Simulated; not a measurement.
Run report: ZrO2, geometry relaxation (part 2 of 2)

Continued. System: ZrO2 (Fm-3m, 3 atoms in the cell). Method: DFT PBE, scalar-relativistic, plane waves, PAW, no spin polarisation; cutoff 420 eV, 8×8×8 k-mesh, Gaussian smearing of 0.02 eV. The structure derives from an entry of the Crystallography Open Database.

Geometry of the input (Å; fractional positions):
```
0.0000  2.5350  2.5350
2.5350  0.0000  2.5350
2.5350  2.5350  0.0000
Zr 0.0000  0.0000  0.0000
O  0.2500  0.2500  0.2500
O  0.7500  0.7500  0.7500
```

## What the program printed, continued
```
relax step   5: F+E_penalty+E_count = -5323.81998117 eV  Δ(F+E_penalty+E_count) = +9.399e-5 eV  max|allowed force component| = 6.168e-18 eV/Å  Δτ_max = 0.0000 Å  P = +0.004 GPa  Ω = 33.472 Å³  energy of the carried Pulay correction = -1.089e-4 eV  (4 SCF iters, dr2 threshold 8.58e-8 eV, accepted)
iter 1 solved again at ethr=4.58e-8 eV; its pass at ethr=3.10e-3 eV (dr2=1.10e-5 eV) is discarded
SCF iter   1: F=—  HF=-5323.820257 eV  |F-HF|=—  |Δ(HF+E_count)|=         —  Δρ=2.41e-5  dr2=3.46e-8  ethr=4.58e-8  ⟨swp⟩=3.4  Hψ=3592  notcnv=0
preconditioner: auto → none  [insulator: Δε(μ)=3.317 eV  Ē_g=17.142 eV  σ=0.020 eV  W_gap=1.00  n_scr=14 (ndim 8)  ℏωp=30.1 eV  f_vac=0.025  D(μ)=0.00/eV (n_scr^D=0)  ε∞_Penn≈4.1]
SCF iter   2: F=—  HF=-5323.820367 eV  |F-HF|=—  |Δ(HF+E_count)|=   1.10e-4  Δρ=1.26e-5  dr2=1.15e-8  ethr=1.44e-10  ⟨swp⟩=2.4  Hψ=824  notcnv=0
SCF iter   3: F=—  HF=-5323.820367 eV  |F-HF|=—  |Δ(HF+E_count)|=   1.53e-8  Δρ=8.91e-6  dr2=2.39e-8  ethr=4.80e-11  ⟨swp⟩=2.3  Hψ=753  notcnv=0
SCF iter   4: F=—  HF=-5323.820367 eV  |F-HF|=—  |Δ(HF+E_count)|=   4.67e-9  Δρ=1.61e-6  dr2=5.35e-10  ethr=4.80e-11  ⟨swp⟩=2.0  Hψ=657  notcnv=0
SCF iter   5: F=-5323.820367 eV  HF=-5323.820367 eV  |F-HF|=3.64e-12  |Δ(HF+E_count)|=  9.28e-11  Δρ=1.76e-7  dr2=6.72e-12  ethr=1.00e-12  ⟨swp⟩=4.4  Hψ=2290  notcnv=0
SCF 6 converged in 5 iterations: F = -5323.820367 eV  dr2 = 6.72e-12
relax step   6: F+E_penalty+E_count = -5323.82036716 eV  Δ(F+E_penalty+E_count) = -3.860e-4 eV  max|allowed force component| = 8.481e-18 eV/Å  Δτ_max = 0.0000 Å  P = +0.008 GPa  Ω = 33.472 Å³  stress off target by 8.00e-3 GPa  SCF on the basis re-selected at this cell (its energy is not comparable with the rows above)  (5 SCF iters)
```

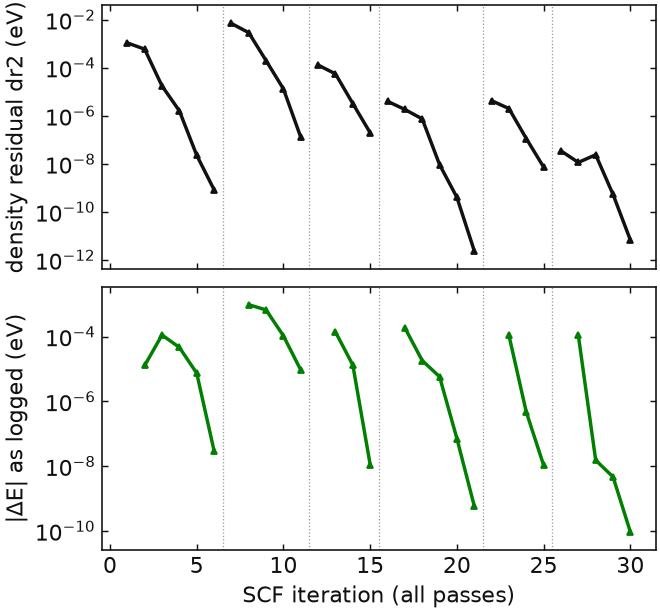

Figure 1. Convergence of the self-consistent field: density residual dr2 and size of the energy change against the SCF iteration. The dotted lines part the SCF passes of the relaxation: geometry steps, rejected trials and re-solves on a re-selected basis. The 6 passes take 4 to 6 iterations each, 30 in all.

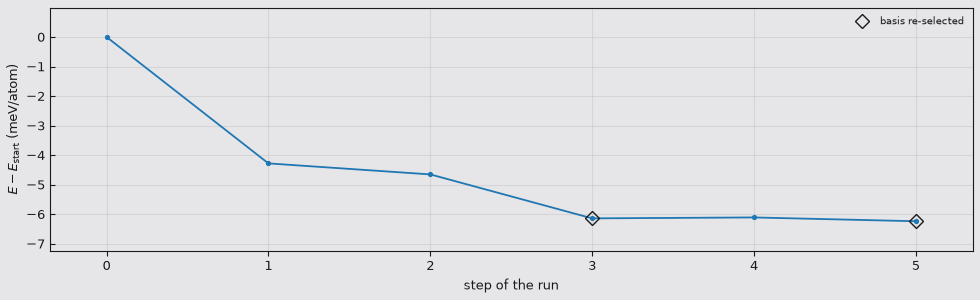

Figure 2. Progress of the relaxation, step by step (the first geometry is step 0 here and step 1 in the log).

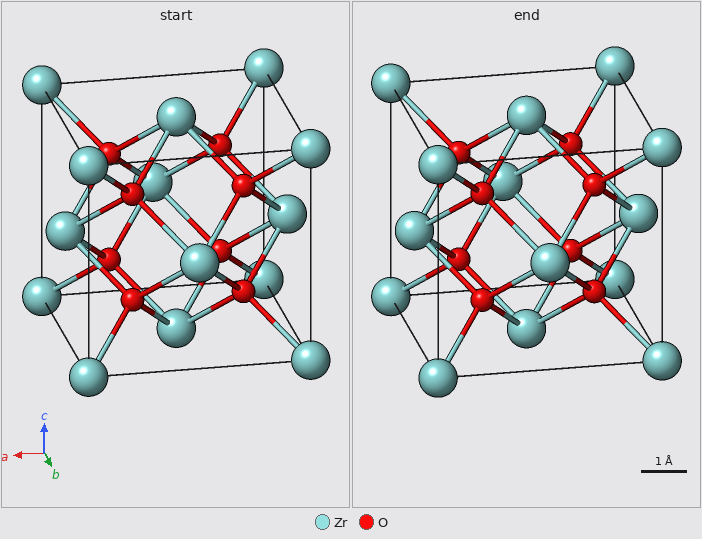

Figure 3. Before (left) and after (right) the relaxation, at one scale (ball-and-stick view of the cell 4 times as large as that of the calculation, set on its symmetry axes, seen at an oblique angle). No atom moves by more than 0.005 Å relative to the cell. The drawn cell changes as follows: a = b = c 5.070 → 5.116 Å (+0.9 %); the volume changes by +2.7 %. Distances before and after: Zr1–O2 2.195 → 2.215 Å. The space group stays Fm-3m (No. 225). After 3 geometry steps the energy has fallen by 6.1 meV per atom. All forces vanish by symmetry, so only the cell relaxes. Pressure: 6.76 GPa at the start and 0.01 GPa at the end. The energy change given includes the shifts at the re-selections in mid-walk, which come without any move. A last SCF at the same geometry on a re-selected plane-wave basis shifts the energy by −0.1 meV per atom. (Atoms are counted from 1 in the order of the input.)

```
basis re-selected at this cell: Δ(F+E_penalty+E_count) = -3.860e-4 eV, ΔP = +0.004 GPa vs the last step (what re-selecting the basis moved, of the pressure what is left beyond the Pulay correction that the steps carried, after the strain that the cell walked since its last selection, with what the two solves' SCF thresholds leave and, on support functions, any second-order correction that the steps lacked; it is no measure of the basis error at this ecutwfc). This SCF's stress stands 8.00e-3 GPa from its target on what of the cell is left free (relax.cell.stress_tol is 5.00e-2 GPa) and its largest allowed force component is 8.48e-18 eV/Å (relax.f_tol is 5.00e-3 eV/Å): within both
SCF converged after 5 iterations
Free energy (F): -5323.820367 eV
Harris-Foulkes:  -5323.820367 eV  (|F-HF|=3.64e-12)
Internal energy: -5323.820367 eV  (E = F + TS)
E sigma→0 (E₀):  -5323.820367 eV
Fermi energy:    13.565737 eV
--- Per-component energies (eV) ---
  E_band       = -66.645175
  E_kinetic    = 686.592525
  E_local      = -1151.658424  (includes V_loc(G=0)·N_el)
  E_nonlocal   = 171.103174
  E_hartree    = 379.847600
  E_xc         = -311.769472
  E_vxc        = -382.580230  (∫ρ·V_xc dr)
  E_paw        = -3268.712563  (= ΣΔE_a)
  E_vpaw       = -149.802385  (= ΣTr[D̂ρ^β])
  E_aug_tail   = 0.004986  (compensation charges beyond the density's cutoff)
  E_ewald      = -1829.228194
  E_smearing   = -0.000000  (= −TS)
  E_closure    = 0.000000  (closes the sum)
  Σ components = -5323.820367   (vs F -5323.820367, Δ=0.00e0)
--- Forces (eV/Å), atoms counted from 1 ---
  atom   1  Zr     0.00000000    -0.00000000    -0.00000000
  atom   2  O     -0.00000000     0.00000000    -0.00000000
  atom   3  O      0.00000000    -0.00000000    -0.00000000
  max |Σ_I F_I| component: 9.25e-18 eV/Å
--- Stress (GPa, compression-positive) ---
        0.007996      -0.000000      -0.000000
       -0.000000       0.007996      -0.000000
       -0.000000      -0.000000       0.007996
  P = ⅓ Tr σ = 0.0080 GPa (0.080 kbar)
--- Band table (eV; the first three rows and the last of 29) ---
  k-point 0: bands = ["-36.2466", "-14.0636", "-14.0636", "-14.0636", "-6.2182", "-3.7134", "6.7633", "6.7633", "6.7633", "11.3795", "11.3795", "11.3795", "15.2243", "15.2243", "18.3744", "21.0883"]
  k-point 1: bands = ["-36.2403", "-14.1670", "-14.0733", "-14.0733", "-6.0104", "-3.8638", "6.9107", "6.9107", "7.1698", "11.0133", "11.1070", "11.1070", "15.4999", "15.4999", "18.8439", "20.5890"]
  k-point 2: bands = ["-36.2251", "-14.4012", "-14.0966", "-14.0966", "-5.5584", "-4.1388", "7.2736", "7.2736", "8.1328", "10.2838", "10.6254", "10.6254", "15.8963", "15.8963", "18.6222", "20.4560"]
  k-point 28: bands = ["-36.1890", "-14.5003", "-14.5003", "-14.2306", "-4.5210", "-4.5210", "7.2304", "7.3098", "9.5561", "9.5561", "10.5485", "11.7099", "16.2836", "16.4119", "18.0642", "18.0642"]
--- Relaxed structure (4 steps of the walk, 4 accepted, 2 SCFs on fresh bases) ---
  F+E_penalty+E_count = -5323.82036716 eV   max|allowed force component| = 8.481e-18 eV/Å   (the final SCF, on the basis selected at the relaxed cell)
  cell:  # Å, volume = 33.4719 Å³
    - [-1.528611609868677e-34, 2.557898213583573, 2.557898213583573]
    - [2.557898213583573, 9.553822561679236e-36, 2.557898213583573]
    - [2.557898213583573, 2.557898213583573, 3.662298648643705e-34]
  atoms:
    - { symbol: Zr, position: [4.312665421511887e-34, -3.948141094005085e-34, -4.11926916487167e-34] }
    - { symbol: O, position: [0.25000000000000006, 0.25000000000000006, 0.25000000000000006] }
    - { symbol: O, position: [0.7500000000000001, 0.7500000000000001, 0.7500000000000001] }
```

## Trajectory as extended XYZ (Å, eV, eV/Å), 6 frames, from step=1 to step=6
```
3
Lattice="0.0000 2.5350 2.5350 2.5350 0.0000 2.5350 2.5350 2.5350 0.0000" Properties=species:S:1:pos:R:3:forces:R:3 step=1 energy=-5323.80165 pressure_GPa=6.76
Zr    0.0000    0.0000    0.0000    0.0000   0.0000   0.0000
O     1.2675    1.2675    1.2675    0.0000   0.0000   0.0000
O     3.8025    3.8025    3.8025    0.0000   0.0000   0.0000
3
Lattice="0.0000 2.5609 2.5609 2.5609 0.0000 2.5609 2.5609 2.5609 0.0000" Properties=species:S:1:pos:R:3:forces:R:3 step=2 energy=-5323.81449 pressure_GPa=-1.08
Zr    0.0000    0.0000    0.0000    0.0000   0.0000   0.0000
O     1.2804    1.2804    1.2804    0.0000   0.0000   0.0000
O     3.8413    3.8413    3.8413    0.0000   0.0000   0.0000
3
Lattice="0.0000 2.5573 2.5573 2.5573 0.0000 2.5573 2.5573 2.5573 0.0000" Properties=species:S:1:pos:R:3:forces:R:3 step=3 energy=-5323.81561 pressure_GPa=-0.04
Zr    0.0000    0.0000    0.0000    0.0000   0.0000   0.0000
O     1.2786    1.2786    1.2786    0.0000   0.0000   0.0000
O     3.8359    3.8359    3.8359    0.0000   0.0000   0.0000
3
Lattice="0.0000 2.5573 2.5573 2.5573 0.0000 2.5573 2.5573 2.5573 0.0000" Properties=species:S:1:pos:R:3:forces:R:3 step=4 energy=-5323.82007 pressure_GPa=0.19
Zr    0.0000    0.0000    0.0000    0.0000   0.0000   0.0000
O     1.2786    1.2786    1.2786    0.0000   0.0000   0.0000
O     3.8359    3.8359    3.8359    0.0000   0.0000   0.0000
3
Lattice="0.0000 2.5579 2.5579 2.5579 0.0000 2.5579 2.5579 2.5579 0.0000" Properties=species:S:1:pos:R:3:forces:R:3 step=5 energy=-5323.81998 pressure_GPa=0.00
Zr    0.0000    0.0000    0.0000    0.0000   0.0000   0.0000
O     1.2789    1.2789    1.2789    0.0000   0.0000   0.0000
O     3.8368    3.8368    3.8368    0.0000   0.0000   0.0000
3
Lattice="0.0000 2.5579 2.5579 2.5579 0.0000 2.5579 2.5579 2.5579 0.0000" Properties=species:S:1:pos:R:3:forces:R:3 step=6 energy=-5323.82037 pressure_GPa=0.01
Zr    0.0000    0.0000    0.0000    0.0000   0.0000   0.0000
O     1.2789    1.2789    1.2789    0.0000   0.0000   0.0000
O     3.8368    3.8368    3.8368    0.0000   0.0000   0.0000
```

A run of the PBE cell relaxation behind this (3 atoms in its input) took 6.3 s (wall time) on one thread of Arm Neoverse V1. The command was `dft run input.yaml --threads 1 --pin off --max-ram 2560MiB --backend cpu --events-out ev --progress --plain --runs-dir out`. The host was shared, and the program was a development build.
